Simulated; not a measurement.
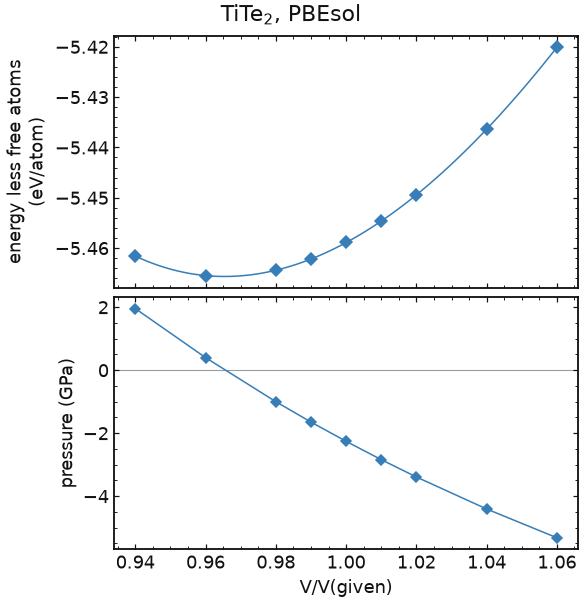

The figure shows the energy less free atoms and pressure against V/V(given) for TiTe₂, space group P-3m1 (No. 164).

The given structure:
```cif
data_structure
_symmetry_space_group_name_H-M 'P 1'
_symmetry_Int_Tables_number 1
_cell_length_a 3.7770
_cell_length_b 3.7770
_cell_length_c 6.4980
_cell_angle_alpha 90.000
_cell_angle_beta 90.000
_cell_angle_gamma 120.000
_cell_volume 80.28
loop_
_atom_site_label
_atom_site_type_symbol
_atom_site_fract_x
_atom_site_fract_y
_atom_site_fract_z
_atom_site_occupancy
Ti1 Ti 0.00000 0.00000 0.00000 1
Te1 Te 0.66667 0.33333 0.26280 1
Te2 Te 0.33333 0.66667 0.73720 1
```

Calculation: periodic Kohn-Sham DFT of a crystal at fixed atoms, scaled to the stated factor times the given cell; pressure positive in compression, energy less spherical unpolarised free atoms. Level: PBEsol.

- method: all-electron LAPW
- relativity: scalar
- k mesh: 13×13×7
- occupations: Fermi–Dirac
- smearing width: 0.03 eV
- basis error target: 1 (meV/atom)
- nucleus: Gaussian

V(given) is 26.76 Å³/atom.

Give the fitted equation-of-state parameters.

A third-order Birch–Murnaghan fit gives V0 = 25.83 Å³/atom, B0 = 69.2 GPa and B′ = 4.2.

Read off the course of the pressure.

It falls from 1.954 GPa at V/V(given) 0.94 to −5.323 GPa at 1.06, and changes sign near 0.97.

Note: no spin-orbit coupling on heavy atoms; the atomic fractions, and in a volume scan the shape, are frozen while scaling, which makes layered, chain and framework solids too stiff.

Time and hardware: 9 timed runs behind this (inputs of 3 atoms) took 38 s to 2.7 min of wall time each (median 1.7 min), on one thread of AMD EPYC 7R43 (Zen 3) or Intel Xeon 6975P-C (Granite Rapids). Launch command: `dft run input.yaml --threads 1 --pin off --max-ram 4096MiB --backend cpu --events-out ev --progress --plain --runs-dir out`. The hosts were shared, so the times are rough. The program was a development build.
